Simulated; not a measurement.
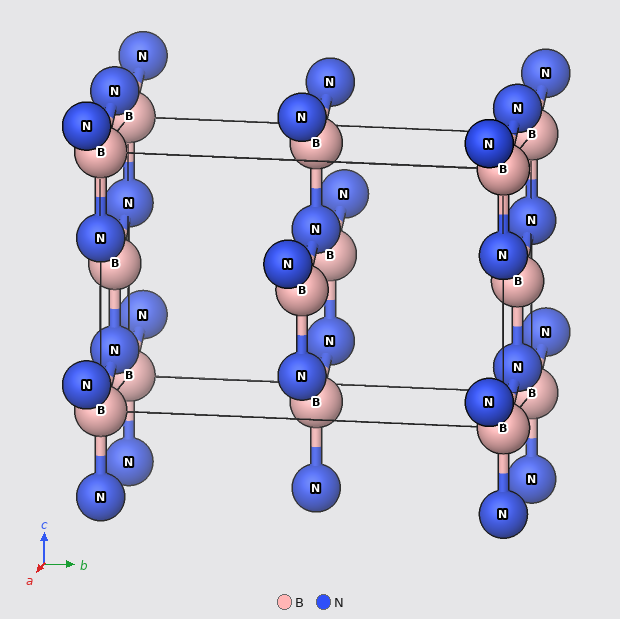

The image is a ball-and-stick drawing of a crystal, viewed slightly off an axis. The box is the conventional unit cell; atoms on or close to its faces, edges and corners are drawn wherever they repeat. A few atoms beyond the faces are included. Cell: a = 2.51 Å, b = 6.68 Å, c = 4.34 Å, α = 90.00°, β = 90.00°, γ = 90.00°.

Starting structure: a structure listed in the Materials Project. Earlier steps of the study may have refined or changed the cell and positions. It went into a calculation with the program.

### Explain the picture.

The structure is one of BN. It belongs to space group Fmm2 (No. 42) and has a face-centred orthorhombic lattice. Content of the cell: 4 B, 4 N (Z = 4). B bonds to three N in a trigonal planar arrangement at about 1.4 Å. The N atoms are each bonded to three B in a trigonal planar arrangement at about 1.4 Å. The bonds build BN layers parallel to (010).

Method used: DFT PBE+D3(BJ), scalar-relativistic, plane waves, PAW. It ran with wavefunction cutoff 420 eV, k-points about 0.25 Å⁻¹ apart, Gaussian smearing of 0.02 eV, no spin polarisation.

### Metal or not?

An insulator at this level, with a gap of 3.55 eV, indirect.

### List the Bader charges.

B +2.22 e; N -2.22 e.

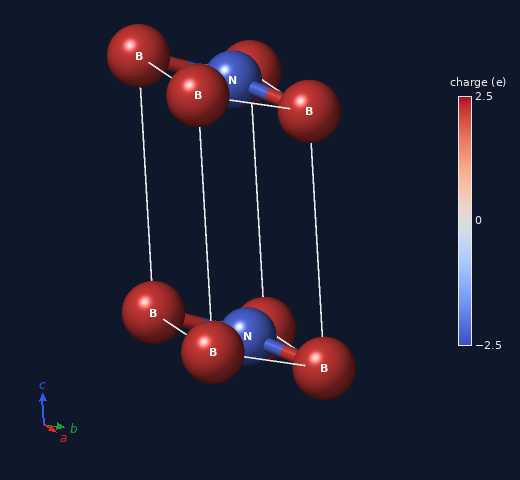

The atoms coloured by those charges. The run's cell of 2 atoms is drawn in a reduced setting, so axes and origin can differ from the first picture.

### Is the structure relaxed at this level of theory?

Yes. All forces vanish to within 0.01 eV/Å. The pressure is 0.0 GPa, close to zero.

Run time: a run of the PBE+D3(BJ) single point behind this (2 atoms in its input) took 27 s of wall time on one thread of Intel Xeon 6975P-C (Granite Rapids). Launch command: `dft run input.yaml --threads 1 --pin off --max-ram 2560MiB --backend cpu --events-out ev --progress --plain --runs-dir out`. The host was shared, and the program was a development build.
